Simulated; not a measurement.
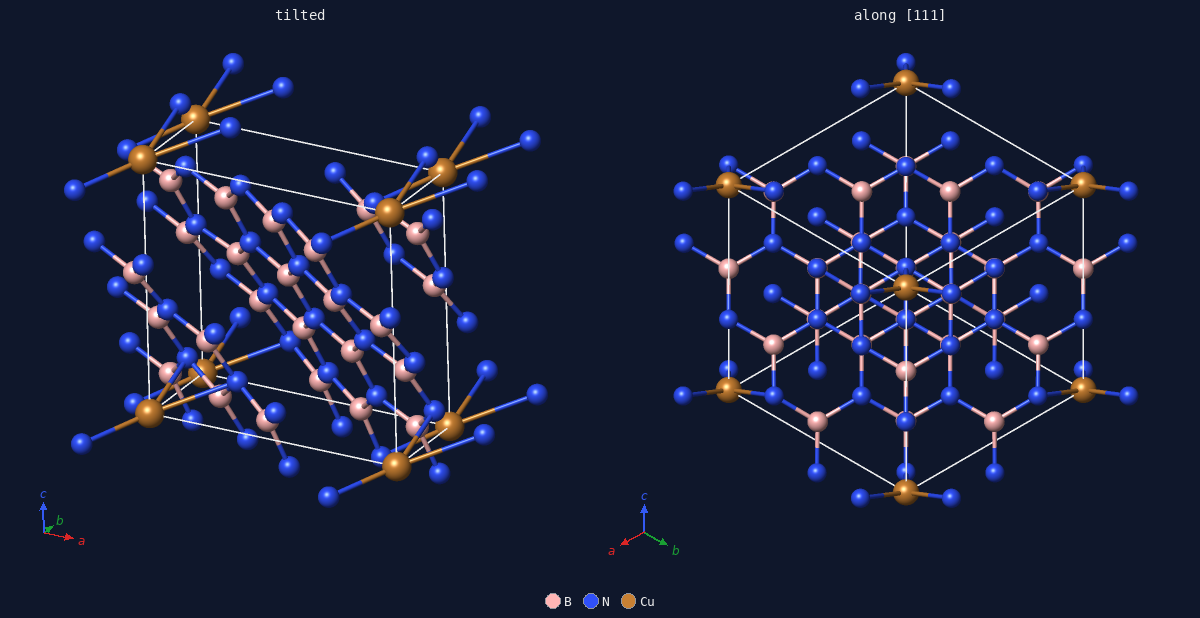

A ball-and-stick rendering, viewed slightly off an axis and along [111]. The simulation cell is outlined; an atom on or near a face, edge or corner is repeated at each equivalent position. Some neighbours outside the box are added. Cell: a = 6.660 Å, b = 6.660 Å, c = 6.660 Å, α = 97.63°, β = 97.63°, γ = 97.63°.

Describe the crystal.

This is CuB₁₆N₁₆. The cell has 33 atoms, namely 1 Cu, 16 B, 16 N.

Origin of the cell: a structure listed in the Materials Project, repeated into a supercell with a point defect put in. Later steps of the study changed the cell or its atoms. It was run through an electronic-structure code as a DFT input.

Time and hardware: a run of the PBE+D3(BJ) path search behind this needed 10 min on 4 threads of Arm Neoverse V1. Shared host; development build.
